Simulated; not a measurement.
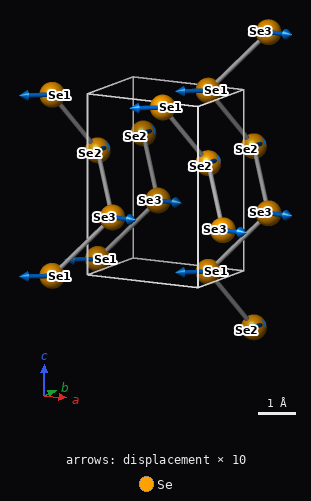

This is a relaxation of a crystal of Se (set up in P3_121). The starting structure is drawn; blue arrows show the displacements (the part carried along by the change of the cell is left out), magnified 10 times.

The picture is a ball-and-stick view of the cell of the calculation, seen slightly off an axis.

The run lets cell and atoms move.

Level of theory: Kohn-Sham DFT of a periodic cell, PBEsol, built-in PAW.

The input:
```yaml
crystal:
  lattice:
    - [4.3662, 0.0, 0.0]
    - [-2.1831, 3.781240118, 0.0]
    - [0.0, 0.0, 4.9536]
  atoms:
    - { symbol: Se, position: [0.7746, 0.7746, 0.0] }
    - { symbol: Se, position: [0.0, 0.2254, 0.6666666667] }
    - { symbol: Se, position: [0.2254, 0.0, 0.3333333333] }
hamiltonian:
  xc: pbesol
  pseudopotentials: { kind: paw }
kpoints:
  mp_grid: { grid: [7, 7, 6] }
scf:
  occupations: { method: fermi_dirac, width: 0.05 }
output:
  forces: true
  stress: true
  eigenvalues: true
  write_density: true
  write_potential: true
  elf: true
  volumetric_format: npy
relax:
  f_tol: 0.01
  max_steps: 40
  cell: { stress_tol: 0.05 }
```

Launched with:
```bash
dft run input.yaml --threads 2 --pin off --max-ram 5632MiB --backend cpu --events-out ev --progress --plain --runs-dir out
```

What happened in the run?

Answer. The largest moves relative to the cell, 0.094 Å, are those of Se1, Se2 and Se3. Se3 goes along +a. The drawn cell changes as follows: a = b 4.366 → 4.038 Å (−7.5 %), c 4.954 → 5.123 Å (+3.4 %); the volume changes by −11.6 %. Some distances before and after: Se1–Se2 2.373 → 2.437 Å. The space group stays P3_121 (No. 152). The energy falls by 23.8 meV per atom in 4 accepted moves (6 points after the start). Largest force component: 0.29 eV/Å at the start, under 0.0001 eV/Å at the end. Pressure: 0.17 GPa at the start and 0.00 GPa at the end. The line search rejected the trial step at point 4 of the run, counted from 0. At 1 point the geometry stayed and the basis and grid were re-selected for the new cell (energy shift of 0.3 meV per atom at most each time).

The PBEsol cell relaxation behind this (3 atoms in its input) needed 47 s on 2 threads of Arm Neoverse V1, with a peak memory of 0.37 GiB. The host was shared with other jobs. The program was a development build.
